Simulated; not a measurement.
```
V Si
1.0
     4.52921    0.00000    0.00000
    -2.26461    3.92241    0.00000
     0.00000    0.00000    6.32994
V Si
3 6
Direct
  0.50000 0.00000 0.00000
  0.50000 0.50000 0.66667
  0.00000 0.50000 0.33333
  0.16279 0.32558 0.00000
  0.83721 0.16279 0.66667
  0.67442 0.83721 0.33333
  0.83721 0.67442 0.00000
  0.16279 0.83721 0.66667
  0.32558 0.16279 0.33333
```

Space group P6₄22; spin-polarised.

All numbers below come from an electronic-structure code, DFT r2SCAN, scalar-relativistic, plane waves, PAW.

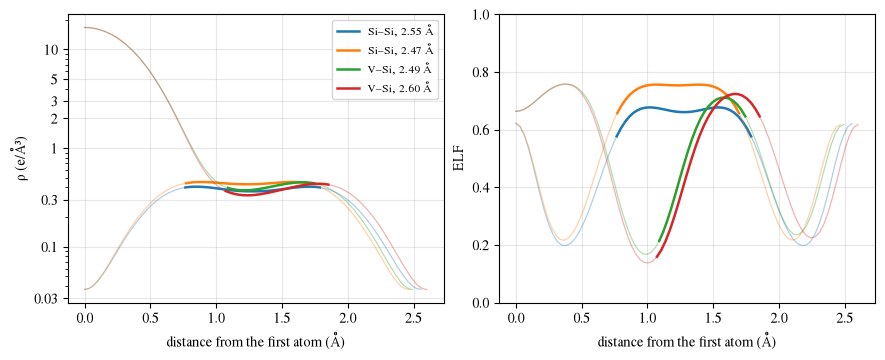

VSi2. Valence electron density and electron localisation function along straight lines between neighbouring atoms. Thin, pale parts lie inside the atomic spheres.

Core electrons are frozen (PAW), and the valence fields are smoothed inside the atomic spheres.

Compare the contacts.

Si–Si (2.55 Å): ρ at the midpoint is about 0.36 e/Å³; the ELF peaks at about 0.70 between the atoms.
Si–Si (2.47 Å): ρ is about 0.43 e/Å³ halfway; the ELF peaks at about 0.75 between the atoms.
V–Si (2.49 Å): the density is about 0.37 e/Å³ at the midpoint; the ELF peaks at about 0.70 in the valence shell of Si, 0.9 Å from its nucleus, and is about 0.45 at the midpoint.
V–Si (2.60 Å): ρ is about 0.34 e/Å³ halfway; the ELF peaks at about 0.70 in the valence shell of Si, 0.9 Å from its nucleus, and is about 0.45 at the midpoint.

Timing: the r2SCAN cell relaxation behind this (9 atoms in its input) took 15 min (wall time) on 2 threads of virtual AMD Turin (Zen 5), with a peak memory of 1.2 GiB. Command: `dft run input.yaml --threads 2 --pin off --max-ram 5120MiB --backend cpu --events-out ev --progress --plain --runs-dir out`. The host was shared, and the program was a development build.
